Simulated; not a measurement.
AgPd3

Input

```
crystal:
  lattice:
    - [1.4043801457, 2.4324577655, 0.0]
    - [0.0, 0.0, 4.683523195]
    - [4.2131404371, -2.4324577655, 0.0]
  atoms:
    - { symbol: Pd, position: [0.5, 0.25, 0.8333333333] }
    - { symbol: Pd, position: [0.0, 0.25, 0.3333333333] }
    - { symbol: Ag, position: [0.5, 0.75, 0.1666666667] }
    - { symbol: Pd, position: [1.0, 0.75, 0.6666666667] }
basis:
  ecutwfc: 420
kpoints:
  mp_grid: { grid: [14, 10, 8] }
hamiltonian:
  xc: pbe
scf:
  occupations: { method: gaussian, width: 0.1 }
output:
  forces: true
  stress: true
  eigenvalues: true
  write_density: true
  write_potential: true
  elf: true
  volumetric_format: npy
relax:
  adjacent_minimum: "off"
  f_tol: 0.015
  max_steps: 60
  cell: { stress_tol: 0.15 }
```

Run with:

```sh
dft run input.yaml --threads 1 --pin off --max-ram 2560MiB --backend cpu --events-out ev --progress --plain --runs-dir out
```

Below, planes, directions and counts refer to the conventional cell (a = 2.79 Å, b = 4.67 Å, c = 4.90 Å, α = 90.00°, β = 90.00°, γ = 90.00°).

The fields are those of the relaxed geometry.

Space group Pmm2; a cell that goes back to a database of computed crystals (as listed there, or changed since), not necessarily the ambient phase; computed without spin polarisation.

Computed with DFT PBE, scalar-relativistic, plane waves, PAW.

Predict the valence pseudo-density and electron localisation function between the atoms.

Answer. Ag–Pd (2.82 Å): ρ at the midpoint is about 0.25 e/Å³; the ELF is about 0.15 at the midpoint (no localised pair shows between them).

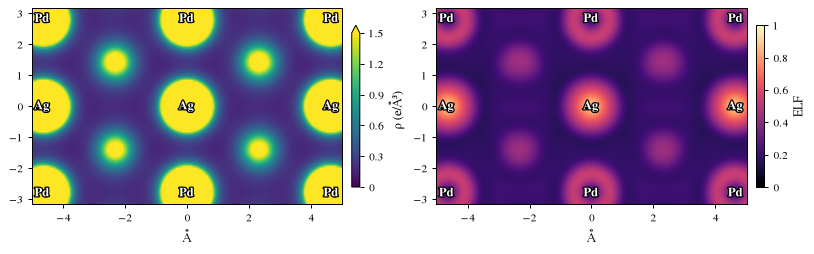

Computed valence pseudo-density and electron localisation function on the (101̄) plane of the conventional cell, in this order. Atoms just off the plane (Pd, 0.8 Å away) can leave unmarked features too.

Core electrons are frozen (PAW), and the valence fields are smoothed inside the atomic spheres.

Cost: the PBE cell relaxation behind this (4 atoms in its input) needed 2.6 min (wall time) on one thread of Intel Xeon 6975P-C (Granite Rapids), with a peak memory of 0.73 GiB. The host was shared, and the program was a development build.
